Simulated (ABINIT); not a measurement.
# Run report: InP, geometry relaxation (part 2 of 2)

InP (2 atoms in the cell); Kohn-Sham DFT of a periodic cell, LDA, PseudoDojo NC SR LDA v0.4.1 standard, no spin polarisation (ABINIT 10.8.3); cutoff 952.4 eV, 6×6×6 k-mesh, fermi-dirac of 0.05 eV. The structure derives from an entry of the Crystallography Open Database.

Geometry of the input (Å; fractional positions):
```
0.0000  2.9305  2.9305
2.9305  0.0000  2.9305
2.9305  2.9305  0.0000
In 0.0000  0.0000  0.0000
P  0.7500  0.7500  0.7500
```

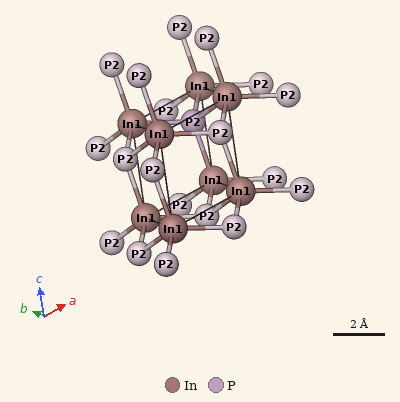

**Figure 1.** The geometry at step 2 of the log (ball-and-stick view of the cell of the calculation, seen slightly off an axis; neighbours outside the cell are drawn fainter; atoms are numbered from 1 in the order of the input).

Output, continued:
```
--- !ResultsGS
iteration_state: {dtset: 1, itime: 2, icycle: 1, }
comment   : Summary of ground state results
lattice_vectors:
- [  0.0000000,   5.5302571,   5.5302571, ]
- [  5.5302571,   0.0000000,   5.5302571, ]
- [  5.5302571,   5.5302571,   0.0000000, ]
lattice_lengths: [   7.82096,    7.82096,    7.82096, ]
lattice_angles: [ 60.000,  60.000,  60.000, ] # degrees, (23, 13, 12)
lattice_volume:   3.3827193E+02
convergence: {deltae: -2.700E-12, res2:  7.131E-13, residm:  3.560E-06, diffor: null, }
etotal    :  -7.32187091E+01
entropy   :   0.00000000E+00
fermie    :   1.70043157E-01
cartesian_stress_tensor: # hartree/bohr^3
- [  3.64734048E-05,   0.00000000E+00,   0.00000000E+00, ]
- [  0.00000000E+00,   3.64734048E-05,   0.00000000E+00, ]
- [  0.00000000E+00,   0.00000000E+00,   3.64734048E-05, ]
pressure_GPa:  -1.0731E+00
xred      :
- [  2.9153E-31,  -5.1446E-32,  -2.5723E-31, In]
- [  7.5000E-01,   7.5000E-01,   7.5000E-01,  P]
cartesian_forces: # hartree/bohr
- [ -0.00000000E+00,  -0.00000000E+00,  -0.00000000E+00, ]
- [ -0.00000000E+00,  -0.00000000E+00,  -0.00000000E+00, ]
force_length_stats: {min:   0.00000000E+00, max:   0.00000000E+00, mean:   0.00000000E+00, }
...

 Integrated electronic density in atomic spheres:
 ------------------------------------------------
 Atom  Sphere_radius  Integrated_density
    1        2.00000          9.89761039
    2        2.00000          2.74540372

---OUTPUT-----------------------------------------------------------------------

 Cartesian coordinates (xcart) [bohr]
 -1.70704832640835E-30  1.89672036267595E-31  1.32770425387316E-30
  8.29538565000907E+00  8.29538565000907E+00  8.29538565000907E+00
 Reduced coordinates (xred)
  2.91525742677097E-31 -5.14457192959584E-32 -2.57228596479792E-31
  7.50000000000000E-01  7.50000000000000E-01  7.50000000000000E-01
 Cartesian forces (fcart) [Ha/bohr]; max,rms= 0.00000E+00 0.00000E+00 (free atoms)
 -0.00000000000000E+00 -0.00000000000000E+00 -0.00000000000000E+00
 -0.00000000000000E+00 -0.00000000000000E+00 -0.00000000000000E+00
 Gradient of E wrt nuclear positions in reduced coordinates (gred)
  0.00000000000000E+00  0.00000000000000E+00  0.00000000000000E+00
  0.00000000000000E+00  0.00000000000000E+00  0.00000000000000E+00
 Scale of Primitive Cell (acell) [bohr]
  7.82096459423866E+00  7.82096459423866E+00  7.82096459423866E+00
 Real space primitive translations (rprimd) [bohr]
  0.00000000000000E+00  5.53025710000605E+00  5.53025710000605E+00
  5.53025710000605E+00  0.00000000000000E+00  5.53025710000605E+00
  5.53025710000605E+00  5.53025710000605E+00  0.00000000000000E+00
 Unitary Cell Volume (ucvol) [Bohr^3]=  3.38271930290696E+02
 Angles (23,13,12)= [degrees]
  6.00000000000000E+01  6.00000000000000E+01  6.00000000000000E+01
 Lengths [Bohr]
  7.82096459423866E+00  7.82096459423866E+00  7.82096459423866E+00
 Stress tensor in cartesian coordinates (strten) [Ha/bohr^3]
  3.64734047661464E-05  0.00000000000000E+00  0.00000000000000E+00
  0.00000000000000E+00  3.64734047661446E-05  0.00000000000000E+00
  0.00000000000000E+00  0.00000000000000E+00  3.64734047661446E-05
 Total energy (etotal) [Ha]= -7.32187090643422E+01

 Difference of energy with previous step (new-old):
           Absolute (Ha)=-5.72650E-05
           Relative     =-7.82109E-07

--- Iteration: ( 3/50) Internal Cycle: (1/1)
--------------------------------------------------------------------------------

---SELF-CONSISTENT-FIELD CONVERGENCE--------------------------------------------

--- !BeginCycle
iteration_state: {dtset: 1, itime: 3, icycle: 1, }
solver: {iscf: 7, nstep: 80, nline: 4, wfoptalg: 0, }
tolerances: {tolvrs: 1.00E-12, }
...

     iter   Etot(hartree)      deltaE(h)  residm     vres2
 ETOT  1  -73.215551645250    -7.322E+01 1.462E-03 4.643E+01
 ETOT  2  -73.218437433861    -2.886E-03 5.590E-05 3.258E+00
 ETOT  3  -73.218776079540    -3.386E-04 1.471E-05 4.514E-01
 ETOT  4  -73.218805070653    -2.899E-05 1.082E-05 5.410E-03
 ETOT  5  -73.218805624515    -5.539E-07 3.355E-06 4.183E-04
 ETOT  6  -73.218805656539    -3.202E-08 8.593E-06 2.599E-06
 ETOT  7  -73.218805656674    -1.356E-10 2.644E-06 9.417E-08
 ETOT  8  -73.218805656682    -8.328E-12 7.907E-06 9.424E-09
 ETOT  9  -73.218805656685    -2.288E-12 2.289E-06 2.886E-10
 ETOT 10  -73.218805656681     3.268E-12 7.295E-06 8.870E-12
 ETOT 11  -73.218805656686    -4.405E-12 2.064E-06 6.094E-15

 At SCF step   11       vres2   =  6.09E-15 < tolvrs=  1.00E-12 =>converged.

 Cartesian components of stress tensor (hartree/bohr^3)
  sigma(1 1)= -1.19091518E-06  sigma(3 2)=  0.00000000E+00
  sigma(2 2)= -1.19091518E-06  sigma(3 1)=  0.00000000E+00
  sigma(3 3)= -1.19091518E-06  sigma(2 1)=  0.00000000E+00

--- !ResultsGS
iteration_state: {dtset: 1, itime: 3, icycle: 1, }
comment   : Summary of ground state results
lattice_vectors:
- [  0.0000000,   5.5007375,   5.5007375, ]
- [  5.5007375,   0.0000000,   5.5007375, ]
- [  5.5007375,   5.5007375,   0.0000000, ]
lattice_lengths: [   7.77922,    7.77922,    7.77922, ]
lattice_angles: [ 60.000,  60.000,  60.000, ] # degrees, (23, 13, 12)
lattice_volume:   3.3288387E+02
convergence: {deltae: -4.405E-12, res2:  6.094E-15, residm:  2.064E-06, diffor: null, }
etotal    :  -7.32188057E+01
entropy   :   0.00000000E+00
fermie    :   1.77792044E-01
cartesian_stress_tensor: # hartree/bohr^3
- [ -1.19091518E-06,   0.00000000E+00,   0.00000000E+00, ]
- [  0.00000000E+00,  -1.19091518E-06,   0.00000000E+00, ]
- [  0.00000000E+00,   0.00000000E+00,  -1.19091518E-06, ]
pressure_GPa:   3.5038E-02
xred      :
- [  2.9153E-31,  -5.1446E-32,  -2.5723E-31, In]
- [  7.5000E-01,   7.5000E-01,   7.5000E-01,  P]
cartesian_forces: # hartree/bohr
- [ -6.69246786E-31,   9.56066837E-32,   4.78033418E-31, ]
- [  6.69246786E-31,  -9.56066837E-32,  -4.78033418E-31, ]
force_length_stats: {min:   8.27978169E-31, max:   8.27978169E-31, mean:   8.27978169E-31, }
...

 Integrated electronic density in atomic spheres:
 ------------------------------------------------
 Atom  Sphere_radius  Integrated_density
    1        2.00000          9.90120249
    2        2.00000          2.75528280

---OUTPUT-----------------------------------------------------------------------

 Cartesian coordinates (xcart) [bohr]
 -1.69793638372059E-30  1.88659598191176E-31  1.32061718733823E-30
  8.25110624828011E+00  8.25110624828011E+00  8.25110624828011E+00
 Reduced coordinates (xred)
  2.91525742677097E-31 -5.14457192959584E-32 -2.57228596479792E-31
  7.50000000000000E-01  7.50000000000000E-01  7.50000000000000E-01
 Cartesian forces (fcart) [Ha/bohr]; max,rms= 6.69247E-31 4.78033E-31 (free atoms)
 -6.69246785871666E-31  9.56066836959523E-32  4.78033418479761E-31
  6.69246785871666E-31 -9.56066836959523E-32 -4.78033418479761E-31
 Gradient of E wrt nuclear positions in reduced coordinates (gred)
 -3.15544362088405E-30  1.05181454029468E-30  3.15544362088405E-30
  3.15544362088405E-30 -1.05181454029468E-30 -3.15544362088405E-30
 Scale of Primitive Cell (acell) [bohr]
  7.77921757393275E+00  7.77921757393275E+00  7.77921757393275E+00
 Real space primitive translations (rprimd) [bohr]
  0.00000000000000E+00  5.50073749885341E+00  5.50073749885341E+00
  5.50073749885341E+00  0.00000000000000E+00  5.50073749885341E+00
  5.50073749885341E+00  5.50073749885341E+00  0.00000000000000E+00
 Unitary Cell Volume (ucvol) [Bohr^3]=  3.32883873991546E+02
 Angles (23,13,12)= [degrees]
  6.00000000000000E+01  6.00000000000000E+01  6.00000000000000E+01
 Lengths [Bohr]
  7.77921757393274E+00  7.77921757393274E+00  7.77921757393274E+00
 Stress tensor in cartesian coordinates (strten) [Ha/bohr^3]
 -1.19091517524882E-06  0.00000000000000E+00  0.00000000000000E+00
  0.00000000000000E+00 -1.19091517524882E-06  0.00000000000000E+00
  0.00000000000000E+00  0.00000000000000E+00 -1.19091517524882E-06
 Total energy (etotal) [Ha]= -7.32188056566858E+01

 Difference of energy with previous step (new-old):
           Absolute (Ha)=-9.65923E-05
           Relative     =-1.31923E-06

--- Iteration: ( 4/50) Internal Cycle: (1/1)
--------------------------------------------------------------------------------

---SELF-CONSISTENT-FIELD CONVERGENCE--------------------------------------------

--- !BeginCycle
iteration_state: {dtset: 1, itime: 4, icycle: 1, }
solver: {iscf: 7, nstep: 80, nline: 4, wfoptalg: 0, }
tolerances: {tolvrs: 1.00E-12, }
...

     iter   Etot(hartree)      deltaE(h)  residm     vres2
 ETOT  1  -73.218802519235    -7.322E+01 1.984E-06 4.592E-02
 ETOT  2  -73.218805386807    -2.868E-06 1.866E-06 3.192E-03
 ETOT  3  -73.218805725100    -3.383E-07 5.189E-06 4.387E-04
 ETOT  4  -73.218805753525    -2.842E-08 1.786E-06 5.217E-06
 ETOT  5  -73.218805754021    -4.959E-10 4.917E-06 3.622E-07
 ETOT  6  -73.218805754048    -2.693E-11 1.653E-06 2.781E-09
 ETOT  7  -73.218805754048    -1.990E-13 4.544E-06 9.404E-11
 ETOT  8  -73.218805754050    -1.080E-12 1.526E-06 9.492E-12
 ETOT  9  -73.218805754048     1.720E-12 4.188E-06 3.020E-13

 At SCF step    9       vres2   =  3.02E-13 < tolvrs=  1.00E-12 =>converged.

 Cartesian components of stress tensor (hartree/bohr^3)
  sigma(1 1)=  2.89695043E-08  sigma(3 2)=  0.00000000E+00
  sigma(2 2)=  2.89695043E-08  sigma(3 1)=  0.00000000E+00
  sigma(3 3)=  2.89695043E-08  sigma(2 1)=  0.00000000E+00

--- !ResultsGS
iteration_state: {dtset: 1, itime: 4, icycle: 1, }
comment   : Summary of ground state results
lattice_vectors:
- [  0.0000000,   5.5016565,   5.5016565, ]
- [  5.5016565,   0.0000000,   5.5016565, ]
- [  5.5016565,   5.5016565,   0.0000000, ]
lattice_lengths: [   7.78052,    7.78052,    7.78052, ]
lattice_angles: [ 60.000,  60.000,  60.000, ] # degrees, (23, 13, 12)
lattice_volume:   3.3305074E+02
convergence: {deltae:  1.720E-12, res2:  3.020E-13, residm:  4.188E-06, diffor: null, }
etotal    :  -7.32188058E+01
entropy   :   0.00000000E+00
fermie    :   1.77548402E-01
cartesian_stress_tensor: # hartree/bohr^3
- [  2.89695043E-08,   0.00000000E+00,   0.00000000E+00, ]
- [  0.00000000E+00,   2.89695043E-08,   0.00000000E+00, ]
- [  0.00000000E+00,   0.00000000E+00,   2.89695043E-08, ]
pressure_GPa:  -8.5231E-04
xred      :
- [  3.9952E-31,  -7.6368E-32,  -3.4861E-31, In]
- [  7.5000E-01,   7.5000E-01,   7.5000E-01,  P]
cartesian_forces: # hartree/bohr
- [  3.82362855E-31,  -3.82362855E-31,   3.82362855E-31, ]
- [ -3.82362855E-31,   3.82362855E-31,  -3.82362855E-31, ]
force_length_stats: {min:   6.62271892E-31, max:   6.62271892E-31, mean:   6.62271892E-31, }
...

 Integrated electronic density in atomic spheres:
 ------------------------------------------------
 Atom  Sphere_radius  Integrated_density
    1        2.00000          9.90207230
    2        2.00000          2.75594482

---OUTPUT-----------------------------------------------------------------------

 Cartesian coordinates (xcart) [bohr]
 -2.33807930519236E-30  2.80099581703628E-31  1.77788014178511E-30
  8.25248472050606E+00  8.25248472050606E+00  8.25248472050606E+00
 Reduced coordinates (xred)
  3.99521402725923E-31 -7.63677946918412E-32 -3.48609539598029E-31
  7.50000000000000E-01  7.50000000000000E-01  7.50000000000000E-01
 Cartesian forces (fcart) [Ha/bohr]; max,rms= 3.82363E-31 3.82363E-31 (free atoms)
  3.82362855279610E-31 -3.82362855279610E-31  3.82362855279610E-31
 -3.82362855279610E-31  3.82362855279610E-31 -3.82362855279610E-31
 Gradient of E wrt nuclear positions in reduced coordinates (gred)
 -1.74569394457234E-46 -4.20725816117873E-30 -1.74569394457234E-46
  1.74569394457234E-46  4.20725816117873E-30  1.74569394457234E-46
 Scale of Primitive Cell (acell) [bohr]
  7.78051721001094E+00  7.78051721001094E+00  7.78051721001094E+00
 Real space primitive translations (rprimd) [bohr]
  0.00000000000000E+00  5.50165648033737E+00  5.50165648033737E+00
  5.50165648033737E+00  0.00000000000000E+00  5.50165648033737E+00
  5.50165648033737E+00  5.50165648033737E+00  0.00000000000000E+00
 Unitary Cell Volume (ucvol) [Bohr^3]=  3.33050741739918E+02
 Angles (23,13,12)= [degrees]
  6.00000000000000E+01  6.00000000000000E+01  6.00000000000000E+01
 Lengths [Bohr]
  7.78051721001094E+00  7.78051721001094E+00  7.78051721001094E+00
 Stress tensor in cartesian coordinates (strten) [Ha/bohr^3]
  2.89695042902244E-08  0.00000000000000E+00  0.00000000000000E+00
  0.00000000000000E+00  2.89695042893570E-08  0.00000000000000E+00
  0.00000000000000E+00  0.00000000000000E+00  2.89695042893570E-08
 Total energy (etotal) [Ha]= -7.32188057540478E+01

 Difference of energy with previous step (new-old):
           Absolute (Ha)=-9.73620E-08
           Relative     =-1.32974E-09

 At Broyd/MD step   4, gradients are converged :
  max grad (force/stress) = 2.8970E-06 < tolmxf= 2.0000E-05 ha/bohr (free atoms)

================================================================================

 ----iterations are completed or convergence reached----

 Mean square residual over all n,k,spin=   20.133E-09; max=  41.877E-07
 reduced coordinates (array xred) for    2 atoms
       0.000000000000     -0.000000000000     -0.000000000000
       0.750000000000      0.750000000000      0.750000000000
 rms dE/dt=  3.4352E-30; max dE/dt=  0.0000E+00; dE/dt below (all hartree)
    1       0.000000000000     -0.000000000000      0.000000000000
    2       0.000000000000      0.000000000000      0.000000000000

 cartesian coordinates (angstrom) at end:
    1     -0.00000000000000     0.00000000000000     0.00000000000000
    2      4.36702684445438     4.36702684445438     4.36702684445438

 cartesian forces (hartree/bohr) at end:
    1      0.00000000000000    -0.00000000000000     0.00000000000000
    2     -0.00000000000000     0.00000000000000    -0.00000000000000
 frms,max,avg= 3.8236286E-31 3.8236286E-31   0.000E+00  0.000E+00  0.000E+00 h/b

 cartesian forces (eV/Angstrom) at end:
    1      0.00000000000000    -0.00000000000000     0.00000000000000
    2     -0.00000000000000     0.00000000000000    -0.00000000000000
 frms,max,avg= 1.9661889E-29 1.9661889E-29   0.000E+00  0.000E+00  0.000E+00 e/A
 length scales=  7.780517210011  7.780517210011  7.780517210011 bohr
              =  4.117272393783  4.117272393783  4.117272393783 angstroms
 Fermi (or HOMO) energy (hartree) =   0.17755   Average Vxc (hartree)=  -0.36212
 Eigenvalues (hartree) for nkpt=  16  k points:
 kpt#   1, nband= 13, wtk=  0.00463, kpt=  0.0000  0.0000  0.0000 (reduced coord)
  -0.35863   -0.35863   -0.35863   -0.35265   -0.35265   -0.26413    0.16567    0.16567
   0.16567    0.18739    0.31118    0.31118    0.31118
      occupation numbers for kpt#   1
   2.00000    2.00000    2.00000    2.00000    2.00000    2.00000    1.99689    1.99689
   1.99689    0.00942    0.00000    0.00000    0.00000
 prteigrs : prtvol=0 or 1, do not print more k-points.

--- !EnergyTerms
iteration_state     : {dtset: 1, itime: 4, icycle: 1, }
comment             : Components of total free energy in Hartree
kinetic             :  4.42285304422857E+01
hartree             :  1.81971123657391E+01
xc                  : -2.17911867177103E+01
Ewald energy        : -4.51552601490662E+01
psp_core            :  1.74428530647195E+00
local_psp           : -5.67463401361446E+01
non_local_psp       : -1.36959457537076E+01
internal            : -7.32188046421319E+01
'-kT*entropy'       : -1.11191591205863E-06
total_energy        : -7.32188057540478E+01
total_energy_eV     : -1.99238520384285E+03
band_energy         : -3.62140986832253E+00
...

 Cartesian components of stress tensor (hartree/bohr^3)
  sigma(1 1)=  2.89695043E-08  sigma(3 2)=  0.00000000E+00
  sigma(2 2)=  2.89695043E-08  sigma(3 1)=  0.00000000E+00
  sigma(3 3)=  2.89695043E-08  sigma(2 1)=  0.00000000E+00

-Cartesian components of stress tensor (GPa)         [Pressure= -8.5231E-04 GPa]
- sigma(1 1)=  8.52312242E-04  sigma(3 2)=  0.00000000E+00
- sigma(2 2)=  8.52312242E-04  sigma(3 1)=  0.00000000E+00
- sigma(3 3)=  8.52312242E-04  sigma(2 1)=  0.00000000E+00

== END DATASET(S) ==============================================================
================================================================================

 -outvars: echo values of variables after computation  --------
            acell      7.7805172100E+00  7.7805172100E+00  7.7805172100E+00 Bohr
           etotal     -7.3218805754E+01
            fcart      3.8236285528E-31 -3.8236285528E-31  3.8236285528E-31
                      -3.8236285528E-31  3.8236285528E-31 -3.8236285528E-31
            rprim      0.0000000000E+00  7.0710678119E-01  7.0710678119E-01
                       7.0710678119E-01  0.0000000000E+00  7.0710678119E-01
                       7.0710678119E-01  7.0710678119E-01  0.0000000000E+00
           strten      2.8969504290E-08  2.8969504289E-08  2.8969504289E-08
                       0.0000000000E+00  0.0000000000E+00  0.0000000000E+00
           xangst     -1.2372582848E-30  1.4822231532E-31  9.4081365411E-31
                       4.3670268445E+00  4.3670268445E+00  4.3670268445E+00
             xred      3.9952140273E-31 -7.6367794692E-32 -3.4860953960E-31
                       7.5000000000E-01  7.5000000000E-01  7.5000000000E-01
 Calculation completed.
```

Trajectory as extended XYZ (Å, eV, eV/Å), 4 frames, from step=0 to step=3:
```
2
Lattice="0.0000 2.9305 2.9305 2.9305 0.0000 2.9305 2.9305 2.9305 0.0000" Properties=species:S:1:pos:R:3:forces:R:3 step=0 energy=-1992.38101
In    0.0000    0.0000    0.0000    0.0000   0.0000   0.0000
P     4.3957    4.3957    4.3957    0.0000   0.0000   0.0000
2
Lattice="0.0000 2.9265 2.9265 2.9265 0.0000 2.9265 2.9265 2.9265 0.0000" Properties=species:S:1:pos:R:3:forces:R:3 step=1 energy=-1992.38257
In    0.0000    0.0000    0.0000    0.0000   0.0000   0.0000
P     4.3897    4.3897    4.3897    0.0000   0.0000   0.0000
2
Lattice="0.0000 2.9109 2.9109 2.9109 0.0000 2.9109 2.9109 2.9109 0.0000" Properties=species:S:1:pos:R:3:forces:R:3 step=2 energy=-1992.38520
In    0.0000    0.0000    0.0000    0.0000   0.0000   0.0000
P     4.3663    4.3663    4.3663    0.0000   0.0000   0.0000
2
Lattice="0.0000 2.9114 2.9114 2.9114 0.0000 2.9114 2.9114 2.9114 0.0000" Properties=species:S:1:pos:R:3:forces:R:3 step=3 energy=-1992.38520
In    0.0000    0.0000    0.0000    0.0000   0.0000   0.0000
P     4.3670    4.3670    4.3670    0.0000   0.0000   0.0000
```

Key numbers:

- outcome: converged
- space group (tolerance 0.01 Å): F-43m (216)
- electrons treated: 18
- free energy: −1992.3852 eV
- Fermi energy: 4.831 eV
- gap on the k-point mesh: 0.59 eV
- pressure: 0.00 GPa
- final volume: 49.35 Å³
- largest force (length of the vector) at the end: under 0.001 eV/Å
- final cell: a = 4.117 Å, b = 4.117 Å, c = 4.117 Å, α = 60.00°, β = 60.00°, γ = 60.00°
- hardware: 1 thread of Arm Neoverse V1, 24 GiB of memory available, shared host
